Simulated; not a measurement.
BeB$_{2}$

The calculation's input:

```
crystal:
  lattice:
    - [2.8519557234, 0.0, 0.0]
    - [-1.4259778617, 2.8386981038, 0.0]
    - [0.0, 0.0, 2.5102666099]
  atoms:
    - { symbol: Be, position: [0.0, 0.0, 0.0] }
    - { symbol: B, position: [0.3333333333, 0.6666666667, 0.5] }
    - { symbol: B, position: [0.6666666667, 0.3333333333, 0.5] }
basis:
  ecutwfc: 520.0
kpoints:
  mp_grid: { grid: [15, 15, 14] }
hamiltonian:
  xc: pbe
  dispersion: d3bj
scf:
  occupations: { method: gaussian, width: 0.15 }
output:
  forces: true
  stress: true
  eigenvalues: true
  write_density: true
  write_potential: true
  elf: true
  volumetric_format: npy
```

Run with:

```sh
dft run input.yaml --threads 1 --pin off --max-ram 2048MiB --backend cpu --events-out ev --progress --plain --runs-dir out
```

Below, planes, directions and counts refer to the conventional cell (a = 2.85 Å, b = 5.68 Å, c = 2.51 Å, α = 90.00°, β = 90.00°, γ = 90.00°).

Space group Cmmm; a structure from a database of computed crystals, not necessarily the ambient phase; changed on purpose from its base cell (strain +e along x and -e along y -0.0733, strain +e along z and -e/2 along x and y -0.1100); computed pressure about −8 GPa in this cell.

Theory: DFT PBE+D3(BJ), scalar-relativistic, plane waves, PAW.

Predict the valence pseudo-density and electron localisation function between the atoms.

Be–B (2.27 Å): the density is about 0.31 e/Å³ at the midpoint; the ELF peaks at about 0.55 in the valence shell of B, 0.8 Å from its nucleus, and is about 0.45 at the midpoint.

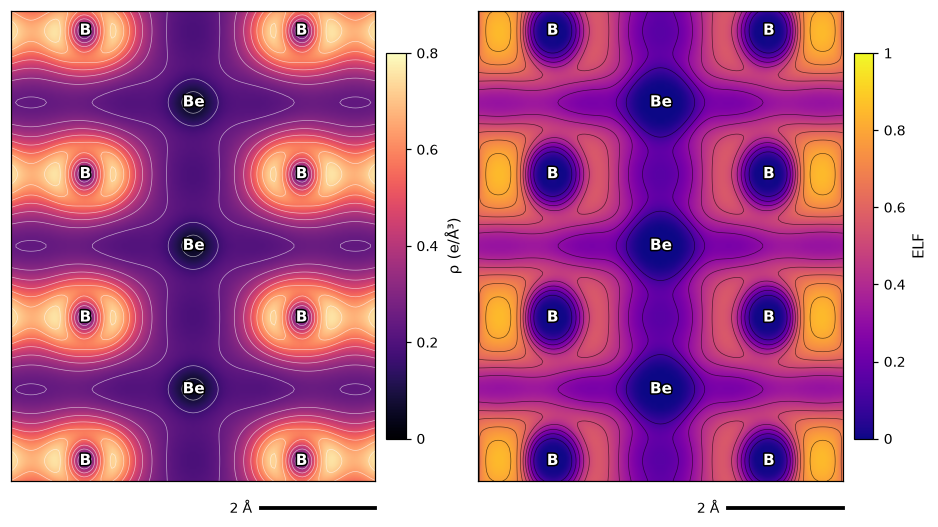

Computed valence pseudo-density and electron localisation function on the (100) plane of the conventional cell, in this order. 

The density is the valence pseudo-density of a PAW calculation; it isn't the true density close to the nuclei.

The PBE+D3(BJ) single point behind this (3 atoms in its input) needed 7.3 s of wall time on one thread of Arm Neoverse V2, with a peak memory of 0.38 GiB. The host was shared, so the time is rough. The program was a development build.
